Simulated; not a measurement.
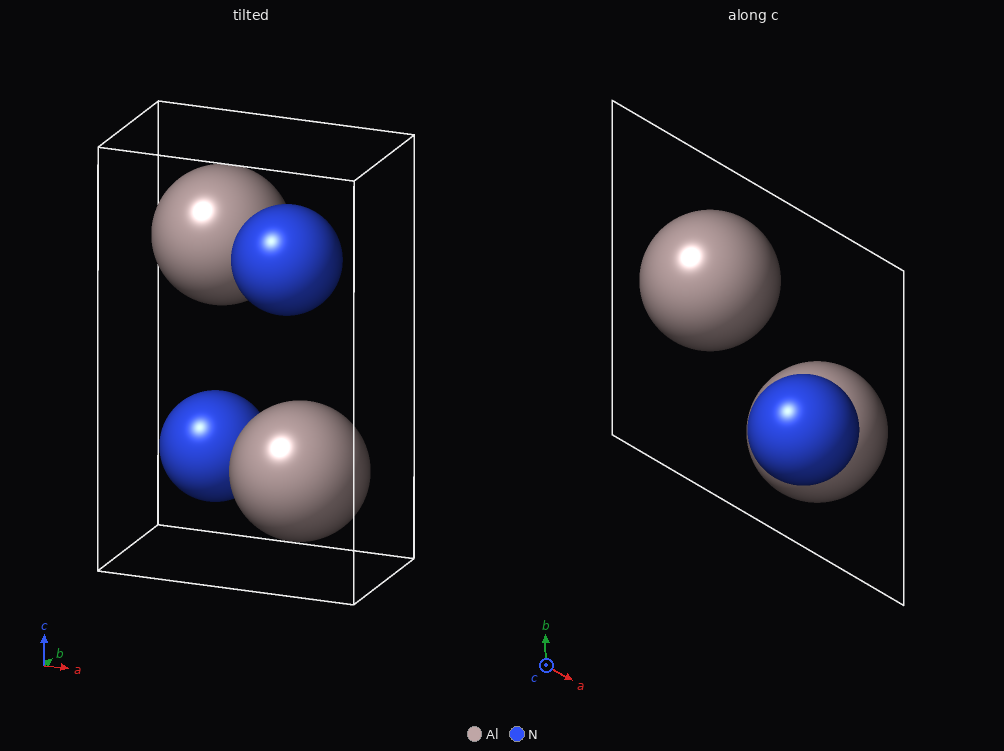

Spheres-only drawing of the structure, looking slightly off an axis and along the c axis. The frame is the simulation cell; atoms at its boundary are shown with their periodic copies.

Here is the input:
```yaml
crystal:
  lattice:
    - [3.4014103822, 0.0, -0.0199389368]
    - [-1.7007051911, 2.9040016072, 0.0099694684]
    - [-0.0252091293, 0.0, 4.3043122564]
  atoms:
    - { symbol: Al, position: [0.3357164743, 0.6327398452, 0.7516706993] }
    - { symbol: Al, position: [0.7029766391, 0.3672601548, 0.2516706993] }
    - { symbol: "N", position: [0.3057737449, 0.6502406133, 0.2483293007] }
    - { symbol: "N", position: [0.6555331416, 0.3497593867, 0.7483293007] }
basis:
  ecutwfc: 420
kpoints:
  mp_grid: { grid: [9, 9, 6] }
hamiltonian:
  xc: pbe
scf:
  occupations: { method: gaussian, width: 0.02 }
output:
  forces: true
  stress: true
  eigenvalues: true
```
Run as:
```sh
dft run input.yaml --threads 1 --pin off --max-ram 1331MiB --backend cpu --events-out ev --progress --plain --runs-dir out
```

Theory: DFT PBE, scalar-relativistic, plane waves, PAW. Numerical settings: wavefunction cutoff 420 eV, 9×9×6 k-mesh, Gaussian smearing of 0.02 eV, no spin polarisation.

**What is the electronic character?**

A semiconductor at this level, with a gap of 2.68 eV on the k-mesh (the true edges may lie between mesh points, so the gap can be somewhat smaller).

**What pressure does the calculation give for this cell?**

The computed pressure is -6.8 GPa (stretched: it would shrink). The stress isn't hydrostatic: its largest component is 13.4 GPa in size.

The cell started as a structure listed in the Materials Project. The cell was then strained or its atoms displaced on purpose. It was the input of a calculation with the program.

At this level of theory the cell isn't at rest (stretched, at -7 GPa and force components up to 2.5 eV/Å), so its distances can differ from those at equilibrium, the more so the softer the solid.

Cost: the PBE single point behind this (4 atoms in its input) took 3.3 s of wall time on one thread (processor not recorded). The program was a development build.
